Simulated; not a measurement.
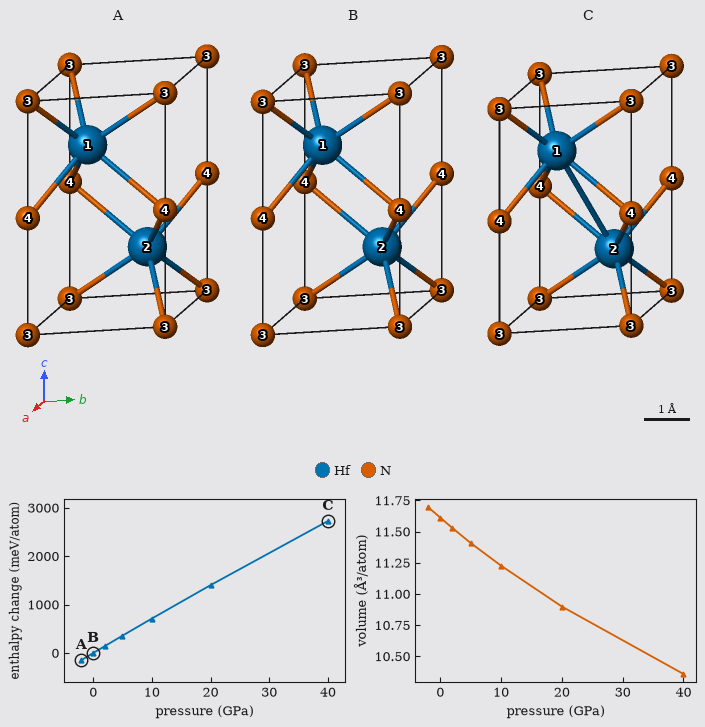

Members of a series of calculations on crystalline HfN (set up in P6_3/mmc), marked on the first curve. Style: ball-and-stick. Shown: the cell of the calculation, slightly off an axis.

Level of theory: DFT r2SCAN, scalar-relativistic, plane waves, PAW. Set-up: plane-wave cutoff 500 eV; k-point mesh 18 × 18 × 8; occupations gaussian; smearing width 0.1 eV; no spin polarisation.

### Describe the series.

The structure is relaxed at several pressures. A (pressure −2.0 GPa): enthalpy change −145 meV/atom, volume 11.70 Å³ per atom. B (pressure 0.0 GPa): enthalpy change 0.0 meV/atom, volume 11.61 Å³ per atom. C (pressure 40.0 GPa): enthalpy change 2728 meV/atom, volume 10.36 Å³ per atom. The rest compares A with C. The volume changes by −11.4 %, with a = b 3.152 → 3.026 Å (−4.0 %), c 5.438 → 5.226 Å (−3.9 %). Among the bonded contacts that change: Hf–Hf 3.272 → 3.143 Å, Hf–Hf 3.152 → 3.026 Å, Hf–N 2.272 → 2.181 Å.

Run times: 7 of the runs behind this (inputs of 4 atoms) needed 42 s to 2.1 min of wall time each (median 86 s), on one thread of Intel Xeon Platinum 8488C (Sapphire Rapids). Among them: r2SCAN cell relaxation, 97 s. The hosts were shared with other jobs. The program was a development build.
